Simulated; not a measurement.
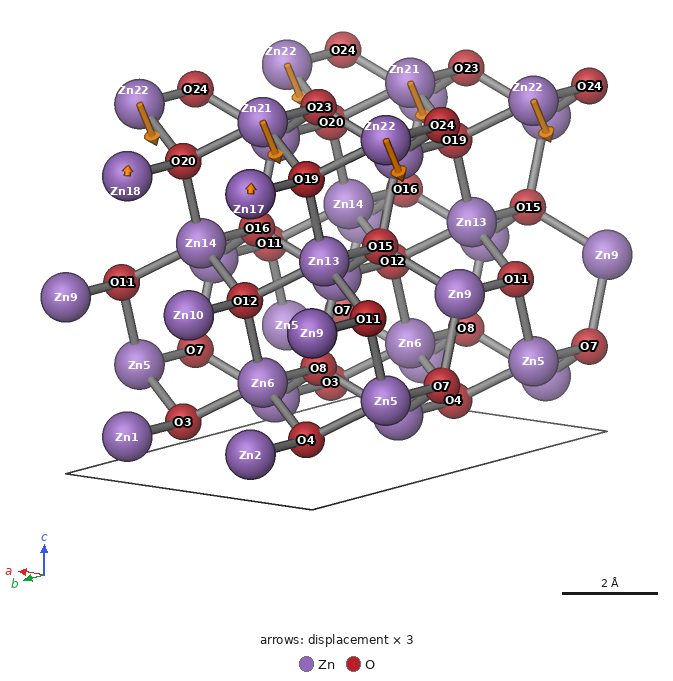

This is a constrained relaxation of a slab of composition ZnO (cut from the P6_3mc phase). The starting structure is drawn; orange arrows show the displacements, magnified 3 times.

A ball-and-stick model of the 1 × 2 repeat of the cell, outlined in the plane, without the vacuum (origin shifted), seen from a free direction.

Case: clean slab, lower planes held. The slab is the (1 0 0) face of ZnO. 12 atoms are held fixed.

The calculation used DFT PBE+D3(BJ), scalar-relativistic, plane waves, PAW. Set-up: plane-wave cutoff 420 eV; k-point mesh 3 × 3 × 1; occupations gaussian; smearing width 0.05 eV; no spin polarisation; dipole correction; atoms relaxed in a fixed cell; force threshold 0.03 eV/Å; at most 70 steps.

### What happened in the run?

After 4 geometry steps the energy has fallen by 0.690 eV per cell of the calculation. The largest force component left free by the constraints goes from 1.4 to 0.021 eV/Å. The largest moves, 0.40 Å, are those of Zn21 and Zn22. Zn22 goes at 31° to the normal (−c side). By element the largest moves are Zn 0.40 Å, O 0.05 Å. The lattice vectors keep their values. Among the contacts that change: Zn21–O23 1.991 → 1.859 Å, O15–Zn17 1.984 → 2.079 Å, Zn13–O19 1.984 → 2.046 Å, O19–Zn21 1.984 → 1.928 Å. Bond angles that change, for instance: Zn13–O19–Zn21 110.2° → 99.3°, O19–Zn22–O24 108.7° → 118.8°, Zn17–O19–Zn21 108.7° → 114.8°.

Run time: a run of the PBE+D3(BJ) relaxation behind this (24 atoms in its input) took 73 s of wall time on 4 threads of AMD EPYC 7R43 (Zen 3), with a peak memory of 2 GiB. The command was `dft run input.yaml --threads 4 --pin off --max-ram 10240MiB --backend cpu --events-out ev --progress --plain --runs-dir out`. The host was shared, and the program was a development build.
